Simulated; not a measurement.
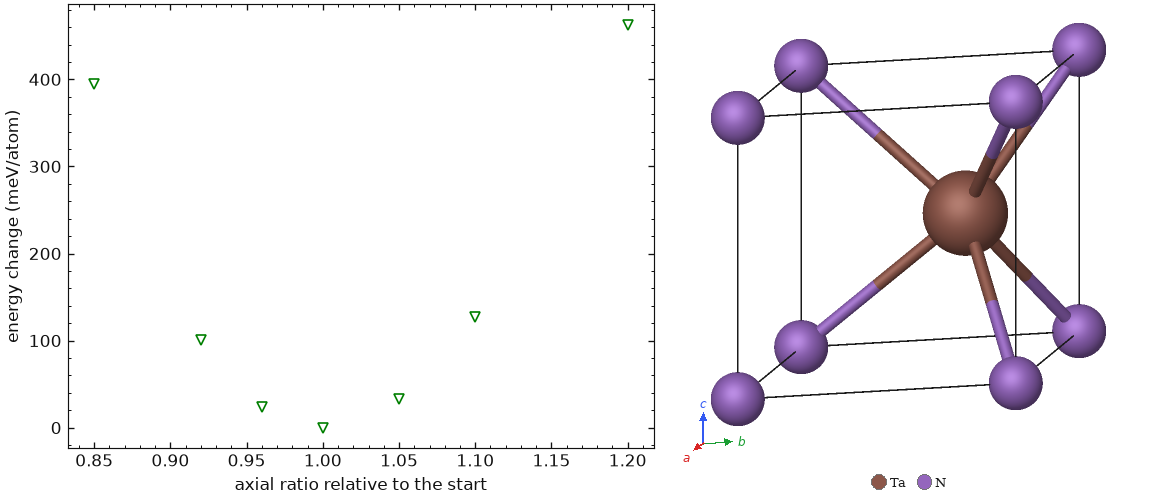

Method: deformation of a crystal at fixed volume, lengths along the axis scaled against those across it, fractional coordinates fixed, by plane-wave density functional theory with PAW datasets, free energies less that of the undisturbed cell; scalar-relativistic. Level: PBE, no spin polarisation.

wave cutoff 420 eV; k mesh 24×24×22; occupations Gaussian; smearing width 0.15 eV; k shift (0, 0, 0) (mesh steps); start relaxed; path axial; axis direction (0, 0, 1) (Cartesian unit vector).

Starting cell:
```
CELL_PARAMETERS angstrom
2.95018 0.00000 0.00000
-1.47509 2.55493 0.00000
0.00000 0.00000 2.89777
ATOMIC_POSITIONS crystal
Ta 0.33333 0.66667 0.50000
N 0.00000 0.00000 0.00000
```

Figure. Energy change against relative axial ratio for TaN, space group P-6m2 (No. 187). The cell is drawn beside the plot.

The energy change is 395 meV/atom at relative axial ratio 0.85 and 463 meV/atom at 1.20; the lowest computed point is at relative axial ratio 1.00 (0 meV/atom), and no other minimum shows.

Note: shape and atomic fractions are frozen while scaling, which makes layered, chain and framework solids too stiff.

Run times: 7 of the runs behind this (PBE single point; inputs of 2 atoms) took 42 to 68 s of wall time each (median 46 s), on one thread of AMD EPYC 7571. Launch command: `dft run input.yaml --threads 1 --pin off --max-ram 2560MiB --backend cpu --events-out ev --progress --plain --runs-dir out`. The hosts were shared, so the times are rough. The program was a development build.
